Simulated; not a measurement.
System: Si₂N₂O, space group Cmc2_1 (No. 36).

Input file:
```
crystal:
  lattice:
    - [4.4602628276, -2.75881665, 0.0]
    - [4.4602628276, 2.75881665, 0.0]
    - [0.0, 0.0, 4.8653347373]
  atoms:
    - { symbol: Si, position: [0.327545387, 0.0256492349, 0.7289340122] }
    - { symbol: Si, position: [0.672454613, 0.9743507651, 0.2289340122] }
    - { symbol: Si, position: [0.0256492349, 0.327545387, 0.2289340122] }
    - { symbol: Si, position: [0.9743507651, 0.672454613, 0.7289340122] }
    - { symbol: "N", position: [0.3421489986, 0.0942155707, 0.383809369] }
    - { symbol: "N", position: [0.6578510014, 0.9057844293, 0.883809369] }
    - { symbol: "N", position: [0.0942155707, 0.3421489986, 0.883809369] }
    - { symbol: "N", position: [0.9057844293, 0.6578510014, 0.383809369] }
    - { symbol: O, position: [0.2121307502, 0.7878692498, 0.7817922275] }
    - { symbol: O, position: [0.7878692498, 0.2121307502, 0.2817922275] }
kpoints:
  mp_grid: { grid: [4, 4, 4] }
hamiltonian:
  xc: pbesol
scf:
  occupations: { method: fixed }
phonons:
  method: dfpt
  dielectric: true
  qpoints: [[0, 0, 0]]
  rigid_motions: translations
```

Launched with:
```bash
dft run input.yaml --threads 4 --pin off --max-ram 6451MiB --backend cpu --events-out ev --progress --plain --runs-dir out
```

Computed with an electronic-structure code: perturbation theory at the zone centre of a relaxed insulator, optical modes (intensities summed over a level), dielectric tensors and Born charges, a negative frequency is imaginary, spin-unpolarised plane waves. Level: PBEsol.

- periodic directions: 3
- potentials: PAW
- wave cutoff: 420 eV
- k mesh: 4×4×4

Describe the result: the infrared spectrum of the zone-centre phonons.

The strongest infrared line is at 908.0 cm⁻¹, followed by 875.4 (90 % of it), 965.3 (36 % of it) and 1051.0 (34 % of it).

```tsv
frequency (cm⁻¹)	infrared ((debye/Å)²/amu)
178.1	0.016
206.8	0.148
237.3	0.59
265.8	0
308.2	1.11
350.9	5.63
385.0	0
410.6	9.19
411.9	0.73
433.9	0
466.8	3.4
488.7	12.7
606.9	0
635.0	0.056
661.1	1.43
707.9	0.09
716.2	0.226
875.4	68.5
881.4	22.6
898.4	0
908.0	76.2
928.3	16.3
963.4	1.11
963.6	0
965.3	27.2
1051.0	26
1052.0	0
```

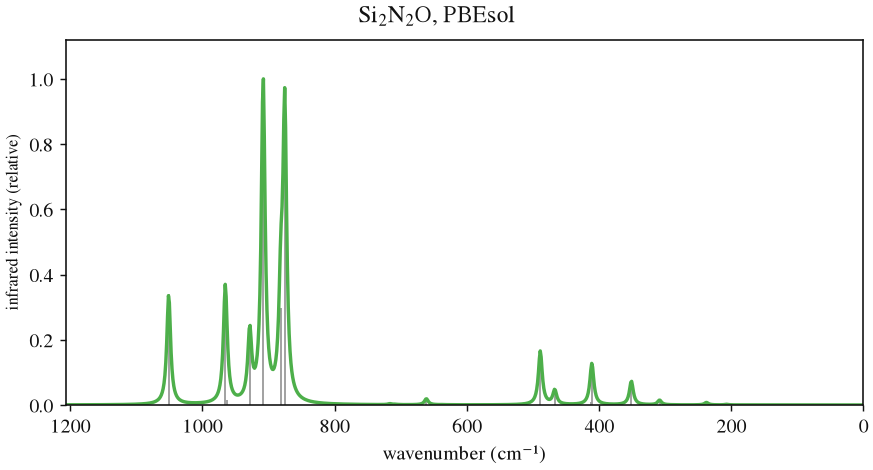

Lines are broadened by Lorentzians of 6.9 cm⁻¹ full width; the spectrum is scaled to its strongest line. These are zero-field (TO) frequencies; inactive modes don't show.

Timing: the PBEsol phonon run behind this took 23 s of wall time on 4 threads of AMD EPYC 9B45 (Zen 5), with a peak memory of 1.1 GiB. The host was shared, and the program was a development build.
